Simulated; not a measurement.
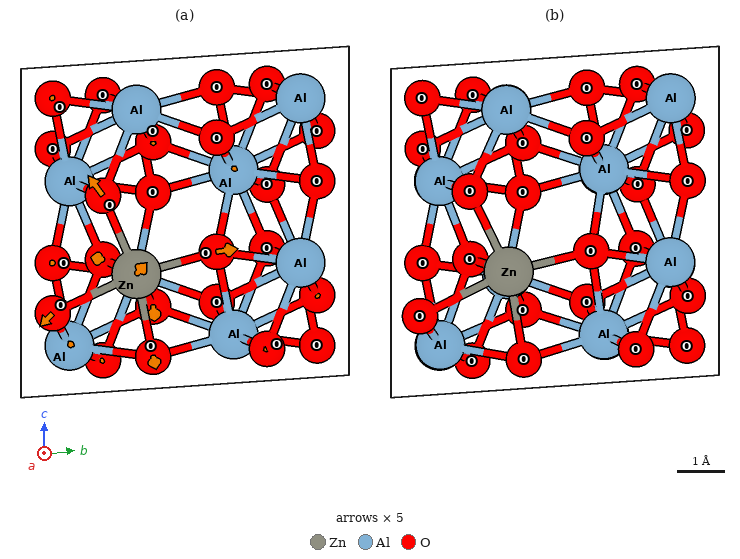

The structure of a defect cell of composition Al₁₅ZnO₂₄ before (left) and after (right) a relaxation, at one scale. The orange arrows give the displacements, 5 times their true length.

A ball-and-stick model of the cell of the calculation, seen along the a axis.

Theory: DFT PBEsol, scalar-relativistic, plane waves, PAW. (plane-wave cutoff 420 eV; k-point mesh 2 × 2 × 2; occupations gaussian; smearing width 0.02 eV; mesh shifted by (0.5, 0.5, 0.5); collinear spin; atoms relaxed in a fixed cell; force threshold 0.03 eV/Å; at most 40 steps)

Describe what moved and what it gained.

The energy falls by 0.568 eV per cell of the calculation in 4 geometry steps. The largest force component goes from 2.1 to 0.019 eV/Å. The largest moves, 0.11 Å, are those of O atoms. Largest moves by element: O 0.11 Å, Zn 0.09 Å, Al 0.03 Å. The lattice vectors keep their values. Near-neighbour distances that change, for instance: O–Zn 1.974 → 2.115 Å, O–Zn 1.861 → 1.933 Å, Al–O 1.974 → 1.910 Å, Al–O 1.974 → 1.950 Å. Bond angles that change, for instance: O–Zn–O 164.2° → 158.7°, O–Al–O 86.3° → 91.7°, Al–O–Al 132.2° → 137.2°.

Limits of the set-up: the k-point mesh may be coarse for a cell with partly filled bands; the periodic images lie only 7.0 Å apart, so the values are limited by the cell's size.

The PBEsol relaxation behind this (40 atoms in its input) took 47 s of wall time on 8 threads of Intel Xeon at 2.5 GHz (Skylake/Cascade Lake), with a peak memory of 1.2 GiB. Launch command: `dft run input.yaml --threads 8 --pin off --max-ram 16384MiB --backend cpu --events-out ev --progress --plain --runs-dir out`. The host was shared, so the time is rough. The program was a development build.
